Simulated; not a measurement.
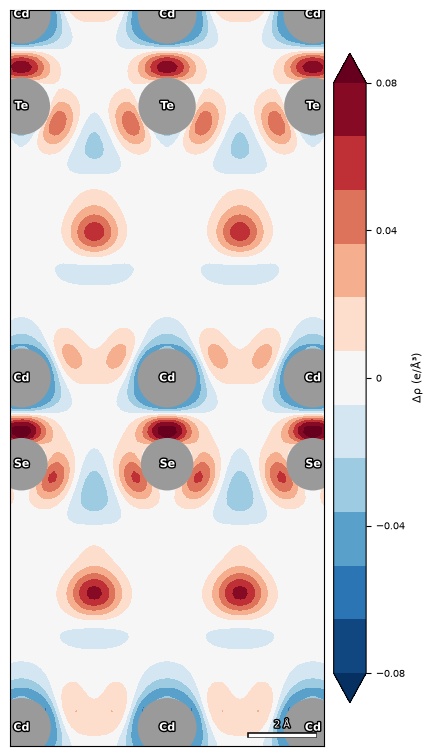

The picture shows: Cd$_{2}$TeSe. Bonding charge density, ρ(crystal) − Σ ρ(neutral atoms): a map on the (100) plane of the conventional cell, with grey discs over the atomic cores. Cores are masked to 0.9 Å (Cd), 0.9 Å (Te) and 0.8 Å (Se).

Space group R3m. The cell comes from a database of computed structures, not from a measurement.

Level of theory: DFT r2SCAN, scalar-relativistic, plane waves, PAW.

In a PAW calculation such maps are meaningful between the atoms, not at the nuclei.

Where does charge go when the atoms form this crystal?

Answer. Cd–Se (2.66 Å): Δρ is +0.06 e/Å³ at the midpoint.
- Cd–Te (2.80 Å): Δρ is +0.07 e/Å³ at the midpoint, with a peak of 0.08 e/Å³ 1.2 Å from Te: a build-up of bond charge.
- Over the whole cell, outside the masked cores, the largest gain, 0.1 e/Å³, lies 1.0 Å from a selenium nucleus and 1.6 Å from a cadmium one, and the largest loss lies at the edge of the masked core of Cd.
- In all about 0.22 e an atom is rearranged against the free atoms.
- Bader charges: Cd +0.65 to +0.79, Te −0.61 and Se −0.82 e.

Cost: the run behind this (4 atoms in its input) took 82 s of wall time on one thread of Intel Xeon 6975P-C (Granite Rapids). Command: `dft run input.yaml --threads 1 --pin off --max-ram 2560MiB --backend cpu --events-out ev --progress --plain --runs-dir out`. The host was shared, so the time is rough. The program was a development build.
